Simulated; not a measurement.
Read the following structure.

```xyz
2
Lattice="3.0992 0.0000 0.0000 0.0000 3.0992 0.0000 0.0000 0.0000 3.0992" Properties=species:S:1:pos:R:3 pbc="T T T"
Mg    0.0000    0.0000    0.0000
Rh    1.5046    1.5950    1.4863
```

Characterise the structure given above.

The structure is one of MgRh. Strictly the space group is Cm (No. 8, within 0.01 Å). It is a distorted form of a primitive cubic structure, space group Pm-3m (No. 221) within 0.25 Å: caesium chloride (CsCl, B2) type. It has 2 atoms to the cell (1 Mg, 1 Rh). Mg bonds to eight Rh in a distorted cubic arrangement at 2.60 to 2.77 Å. Each Rh atom is coordinated by eight Mg in a distorted cubic arrangement at 2.60 to 2.77 Å. Not all metal-metal contacts are counted. The bonds build a three-dimensional framework.

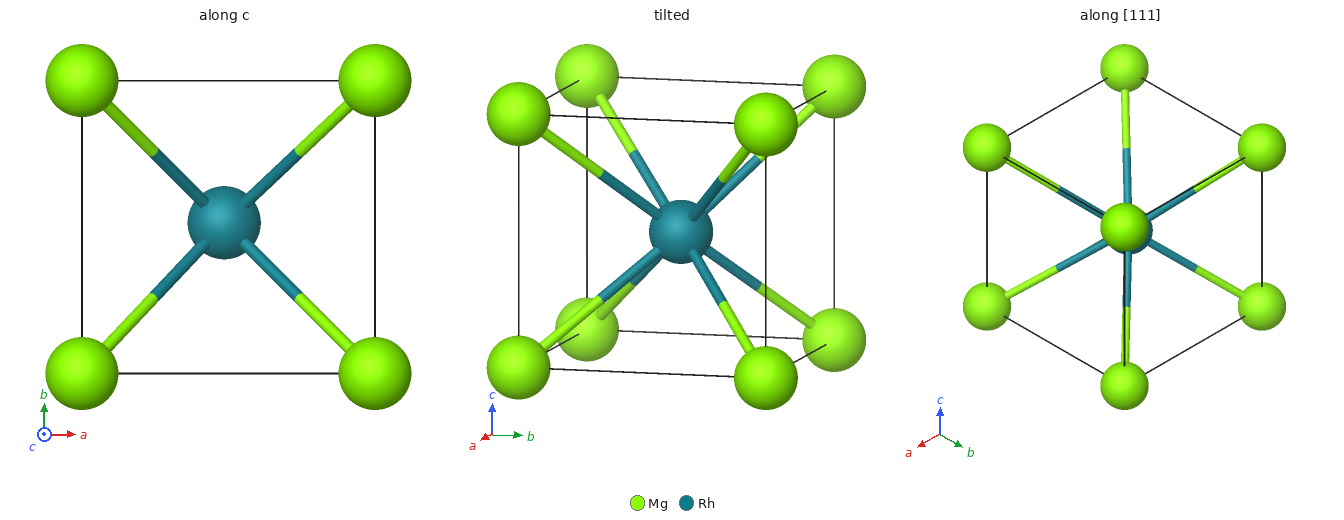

This ball-and-stick model is shown along the c axis, slightly off an axis and along [111]. The wireframe shows the unit cell. Colours: magnesium green, rhodium blue.

Its origin is a structure as deposited in the Crystallography Open Database. The cell was then strained or its atoms displaced on purpose. The program was used for an electronic-structure calculation on it.

Cost: the PBE single point behind this (2 atoms in its input) took 85 s of wall time on one thread (processor not recorded). Launch command: `dft run input.yaml --threads 1 --pin off --max-ram 1331MiB --backend cpu --events-out ev --progress --plain --runs-dir out`. The program was a development build.
